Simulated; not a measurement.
**Geometry relaxation of Li3Sb (part 2 of 2)**

Li3Sb (R-3m, 4 atoms in the cell); DFT r2SCAN, scalar-relativistic, plane waves, PAW, no spin polarisation; cutoff 500 eV, 8×8×8 k-mesh, Gaussian smearing of 0.02 eV. The structure derives from an entry of the Crystallography Open Database. It belongs to a series of runs on one base structure; here: biaxial strain in the a-b plane, c and atoms relaxed: -1.0 %.

Geometry of the input (Å; fractional positions):
```
0.0000  3.2395  3.2395
3.2395  0.0000  3.2395
3.2744  3.2744  -0.0349
Li 0.5000  0.5000  0.5000
Li 0.2500  0.2500  0.2500
Li 0.7500  0.7500  0.7500
Sb 0.0000  0.0000  0.0000
```

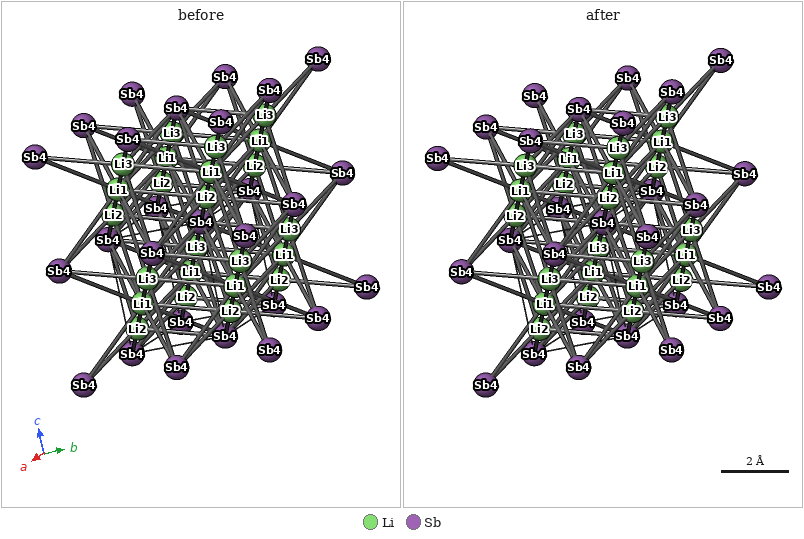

**Figure 1.** Before (left) and after (right) the relaxation, at one scale (ball-and-stick view of the cell of the calculation, repeated 2 × 2 × 2, seen slightly off an axis). The atoms keep their places relative to the cell (all moves are under 0.005 Å). The drawn cell changes as follows: a = b stay at 4.581 Å, c 4.631 → 4.612 Å (−0.4 %), α 60.4° → 60.2°, β 60.4° → 60.2°; the volume changes by −0.6 %. Among the contacts that change: Li1–Li2 2.851 → 2.832 Å, Li2–Sb4 2.851 → 2.835 Å, Li1–Sb4 3.257 → 3.250 Å. The space group stays R-3m (No. 166). Over 2 geometry steps the energy falls by 0.2 meV per atom. Largest force component: 0.0068 eV/Å at the start, 0.00085 eV/Å at the end. Pressure: 0.50 GPa at the start and 0.71 GPa at the end. A last SCF at the same geometry on a re-selected plane-wave basis shifts the energy by +0.0 meV per atom. (Atoms are counted from 1 in the order of the input.)

```
basis re-selected at this cell: Δ(F+E_penalty+E_count) = +1.696e-5 eV, ΔP = -0.000 GPa vs the last step (what re-selecting the basis moved, of the pressure what is left beyond the Pulay correction that the steps carried, after the strain that the cell walked since its last selection, with what the two solves' SCF thresholds leave and, on support functions, any second-order correction that the steps lacked; it is no measure of the basis error at this ecutwfc). This SCF's stress stands 3.16e-3 GPa from its target on what of the cell is left free (relax.cell.stress_tol is 1.50e-2 GPa) and its largest allowed force component is 8.48e-4 eV/Å (relax.f_tol is 8.00e-3 eV/Å): within both
SCF converged after 6 iterations
Free energy (F): -7117.449398 eV
Harris-Foulkes:  -7117.449398 eV  (|F-HF|=3.64e-12)
Internal energy: -7117.449398 eV  (E = F + TS)
E sigma→0 (E₀):  -7117.449398 eV
Fermi energy:    6.201956 eV
--- Per-component energies (eV) ---
  E_band       = -467.399048
  E_kinetic    = 274.455112
  E_local      = -2143.211412  (includes V_loc(G=0)·N_el)
  E_nonlocal   = 264.627283
  E_hartree    = 917.389466
  E_xc         = -159.766459
  E_vxc        = -148.824611  (∫ρ·V_xc dr)
  E_paw        = -4669.637346  (= ΣΔE_a)
  E_vpaw       = -558.775604  (= ΣTr[D̂ρ^β])
  E_aug_tail   = -0.000307  (compensation charges beyond the density's cutoff)
  E_vtau       = 9.551620  (kinetic-family band-sum trace: ∫τ·v_τ [+ j·A + Jᵃ·Aᵃ] dr)
  E_ewald      = -1601.811772
  E_core_change = 0.506037  (= ΣΔE_core)
  E_smearing   = -0.000000  (= −TS)
  E_closure    = -0.000000  (closes the sum)
  Σ components = -7117.449398   (vs F -7117.449398, Δ=0.00e0)
--- Forces (eV/Å), atoms counted from 1 ---
  atom   1  Li     0.00000000     0.00000000    -0.00000000
  atom   2  Li    -0.00084783    -0.00084783     0.00084783
  atom   3  Li     0.00084783     0.00084783    -0.00084783
  atom   4  Sb     0.00000000     0.00000000     0.00000000
  max |Σ_I F_I| component: 4.66e-18 eV/Å
--- Stress (GPa, compression-positive) ---
        0.708633      -0.352736       0.352736
       -0.352736       0.708633       0.352736
        0.352736       0.352736       0.708633
  P = ⅓ Tr σ = 0.7086 GPa (7.086 kbar)
--- Band table (eV; the first three rows and the last of 65) ---
  k-point 0: bands = ["-42.8846", "-41.8927", "-41.8828", "-22.8560", "-22.8548", "-22.8548", "-22.8417", "-22.8417", "-4.1155", "5.5923", "5.6549", "5.6549", "8.7412", "9.0151", "9.0778", "9.0778"]
  k-point 1: bands = ["-42.8845", "-41.8924", "-41.8832", "-22.8557", "-22.8545", "-22.8545", "-22.8417", "-22.8417", "-4.0265", "4.5982", "5.5140", "5.5140", "8.9010", "9.3325", "9.3325", "9.9846"]
  k-point 2: bands = ["-42.8844", "-41.8913", "-41.8843", "-22.8550", "-22.8538", "-22.8538", "-22.8417", "-22.8417", "-3.7869", "3.1259", "5.2509", "5.2509", "8.7921", "9.1138", "9.1138", "11.1385"]
  k-point 64: bands = ["-42.8841", "-41.8885", "-41.8871", "-22.8542", "-22.8523", "-22.8516", "-22.8421", "-22.8407", "-3.0509", "2.3998", "2.5734", "3.7567", "7.5679", "10.5876", "11.5295", "12.3051"]
--- Relaxed structure (3 steps of the walk, 3 accepted, 1 SCFs on fresh bases) ---
  F+E_penalty+E_count = -7117.44939754 eV   max|allowed force component| = 8.478e-4 eV/Å   (the final SCF, on the basis selected at the relaxed cell)
  cell:  # Å, volume = 68.6783 Å³
    - [-2.4602288088704238e-11, 3.2395050620753985, 3.239505062124602]
    - [3.2395050620753985, -2.4602285486619024e-11, 3.239505062124602]
    - [3.2612618908965123, 3.2612618908965123, -0.021756828746811372]
  atoms:
    - { symbol: Li, position: [0.5, 0.5, 0.5000000000000002] }
    - { symbol: Li, position: [0.250150143254563, 0.250150143254563, 0.249549570236311] }
    - { symbol: Li, position: [0.7498498567454369, 0.7498498567454369, 0.7504504297636887] }
    - { symbol: Sb, position: [-1.0058185985280945e-19, 3.3290710395026196e-20, -3.293584606065249e-20] }
```

## Trajectory as extended XYZ (Å, eV, eV/Å), 4 frames, from step=1 to step=4
```
4
Lattice="0.0000 3.2395 3.2395 3.2395 0.0000 3.2395 3.2744 3.2744 -0.0349" Properties=species:S:1:pos:R:3:forces:R:3 step=1 energy=-7117.44858 pressure_GPa=0.50
Li    3.2570    3.2570    3.2221    0.0000   0.0000   0.0000
Li    1.6285    1.6285    1.6110   -0.0068  -0.0068   0.0068
Li    4.8854    4.8854    4.8331    0.0068   0.0068  -0.0068
Sb    0.0000    0.0000    0.0000    0.0000   0.0000   0.0000
4
Lattice="0.0000 3.2395 3.2395 3.2395 0.0000 3.2395 3.2530 3.2530 -0.0135" Properties=species:S:1:pos:R:3:forces:R:3 step=2 energy=-7117.44876 pressure_GPa=0.85
Li    3.2462    3.2462    3.2328    0.0000   0.0000   0.0000
Li    1.6163    1.6163    1.6232    0.0182   0.0182  -0.0182
Li    4.8761    4.8761    4.8424   -0.0182  -0.0182   0.0182
Sb    0.0000    0.0000    0.0000    0.0000   0.0000   0.0000
4
Lattice="0.0000 3.2395 3.2395 3.2395 0.0000 3.2395 3.2613 3.2613 -0.0218" Properties=species:S:1:pos:R:3:forces:R:3 step=3 energy=-7117.44942 pressure_GPa=0.71
Li    3.2504    3.2504    3.2286    0.0000   0.0000   0.0000
Li    1.6242    1.6242    1.6153   -0.0009  -0.0009   0.0009
Li    4.8766    4.8766    4.8420    0.0009   0.0009  -0.0009
Sb    0.0000    0.0000    0.0000    0.0000   0.0000   0.0000
4
Lattice="0.0000 3.2395 3.2395 3.2395 0.0000 3.2395 3.2613 3.2613 -0.0218" Properties=species:S:1:pos:R:3:forces:R:3 step=4 energy=-7117.44940 pressure_GPa=0.71
Li    3.2504    3.2504    3.2286    0.0000   0.0000   0.0000
Li    1.6242    1.6242    1.6153   -0.0008  -0.0008   0.0008
Li    4.8766    4.8766    4.8420    0.0008   0.0008  -0.0008
Sb    0.0000    0.0000    0.0000    0.0000   0.0000   0.0000
```

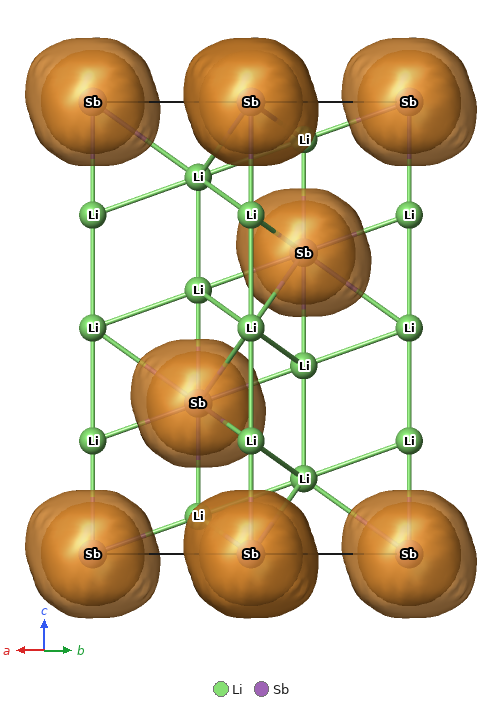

**Figure 2.** Isosurface of the electron localisation function at 0.65 (orange), seen along [110]. Core shells and regions of very low density are left out. Sticks mark near contacts. The outline is the cell set on symmetry axes. Along the contacts the grid gives the following. Li–Sb (2.81 Å): the ELF is about 0.70 at the midpoint. Li–Li (2.81 Å): the ELF is about 0.10 at the midpoint. In a PAW calculation such maps are meaningful between the atoms, not at the nuclei.

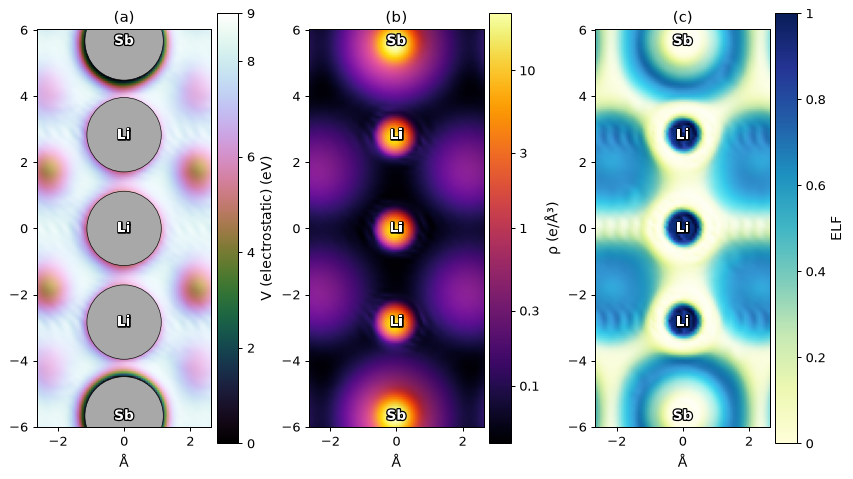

**Figure 3.** (a) electrostatic potential energy of an electron; (b) valence electron density; (c) electron localisation function on the (100) plane of the conventional cell. Grey discs, where drawn, cover atomic cores. The section cuts through Li and Sb sites. Li–Li (2.83 Å): the density is about 0.05 e/Å³ at the midpoint; the ELF is about 0.10 at the midpoint. Away from the nuclei the density in this plane falls to 0.04 e/Å³ at its lowest. The strong features right at Li lie inside the PAW spheres (semicore, d or f shells) and say nothing about bonding. Outside the cores the potential energy rises away from the atoms and is highest about 1.6 Å from the nearest atoms; outside the discs it spans about 7 eV, and its zero is arbitrary.

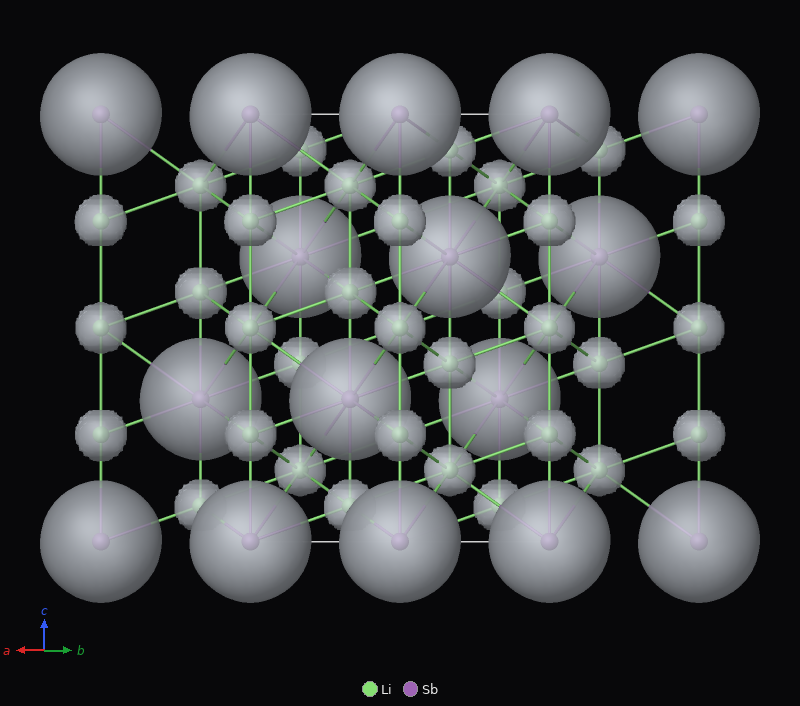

**Figure 4.** Isosurface of the valence charge density (pseudo) at 0.15 e/Å³ (grey), seen along [110]. Sticks mark near contacts. The outline is the cell set on symmetry axes. At this value the density breaks into separate islands; it holds about 85 % of the electrons treated as valence (semicore included). It is pinched off along the Li–Sb (2.81 Å), Li–Li (2.81 Å) and Li–Sb (3.25 Å) contacts. On the grid the lowest density along these lines, outside the cores, is 0.11 e/Å³ (Li–Sb, 2.81 Å), 0.04 e/Å³ (Li–Li, 2.81 Å) and 0.06 e/Å³ (Li–Sb, 3.25 Å).

The r2SCAN cell relaxation behind this (4 atoms in its input) took 50 s of wall time on one thread of Arm Neoverse V1, with a peak memory of 0.6 GiB. Launch command: `dft run input.yaml --threads 1 --pin off --max-ram 2560MiB --backend cpu --events-out ev --progress --plain --runs-dir out`. The host was shared, and the program was a development build.
